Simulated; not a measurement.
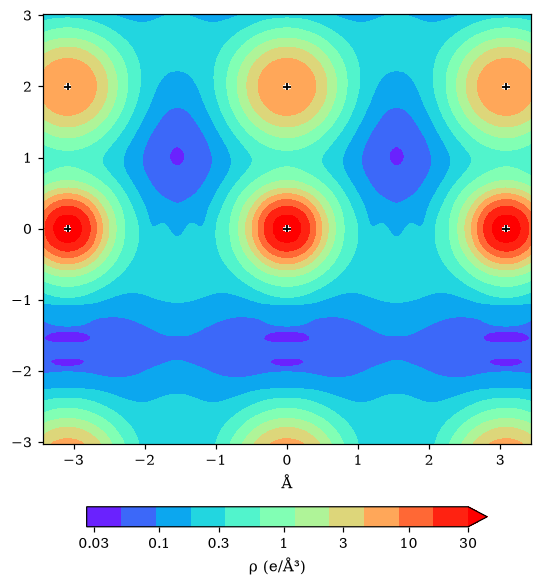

The valence electron density on a plane through atoms (crosses mark nuclei in the plane).

Theory: DFT PBE, scalar-relativistic, plane waves, PAW.

Candidates:
A. ZnO, a = 3.08 Å, b = 5.88 Å, c = 5.35 Å, α = 90.00°, β = 90.00°, γ = 90.00°. Space group Cmc2₁; a cell that goes back to a database of computed crystals (as listed there, or changed since), not necessarily the ambient phase.
B. Al, a = 4.04 Å, b = 4.04 Å, c = 4.04 Å, α = 90.00°, β = 90.00°, γ = 90.00°. Space group Fm-3m; a cell that goes back to a database of computed crystals (as listed there, or changed since), not necessarily the ambient phase; computed without spin polarisation.
C. Al3Ru2, a = 5.22 Å, b = 5.22 Å, c = 19.76 Å, α = 90.00°, β = 90.00°, γ = 120.00°. Space group R-3c; started from the corundum_167 prototype, which need not be the ambient phase; computed without spin polarisation.

**Which candidate gave the map?**

Candidate A: ZnO on the (010) plane of the conventional cell, which holds Zn and O. Zn–O (2.00 Å): ρ at the midpoint is about 0.56 e/Å³.

Cost: 3 timed runs behind this (PBE cell relaxation) took 1.4 s to 5.5 min of wall time each, on 1 to 8 threads of Arm Neoverse V1 or Arm Neoverse V2. The hosts were shared with other jobs. The program was a development build.
